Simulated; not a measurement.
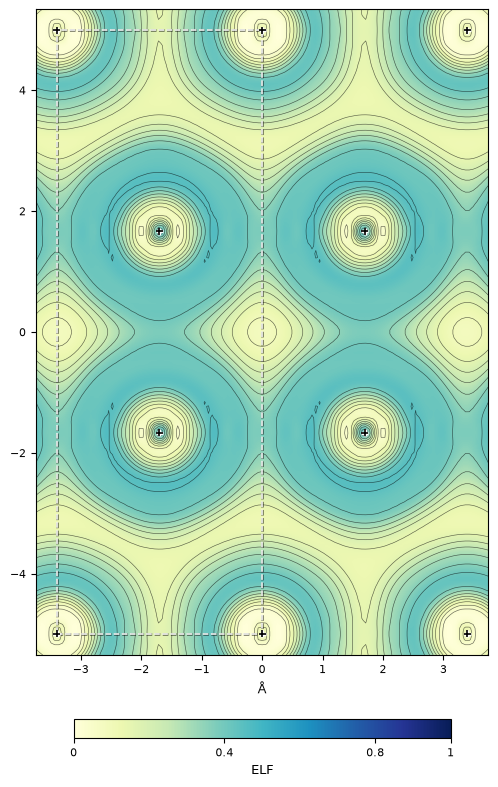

The electron localisation function on a plane through atoms (crosses mark nuclei in the plane).

Level of theory: DFT PBE, scalar-relativistic, plane waves, PAW.

Candidates:
A. B2W, a = 3.02 Å, b = 3.02 Å, c = 14.06 Å, α = 90.00°, β = 90.00°, γ = 120.00°. Space group P6₃/mmc.
B. TlBi2, a = 5.77 Å, b = 5.77 Å, c = 3.40 Å, α = 90.00°, β = 90.00°, γ = 120.00°. Space group P6/mmm; a cell that goes back to a database of computed crystals (as listed there, or changed since), not necessarily the ambient phase; computed without spin polarisation.

> Which system is this?

Candidate B: TlBi2 on the (110) plane of the conventional cell, which holds Tl and Bi. Bi–Bi (3.33 Å): the ELF is about 0.40 at the midpoint. Tl–Tl (3.40 Å): the ELF is about 0.15 at the midpoint (no shared electron pair shows on this line).

Cost: of two timed runs behind this (PBE cell relaxation; inputs of 3 to 12 atoms), the shorter took 13 s of wall time and the longer 48 s, on 2 to 4 threads of Arm Neoverse V2. The hosts were shared, and the program was a development build.
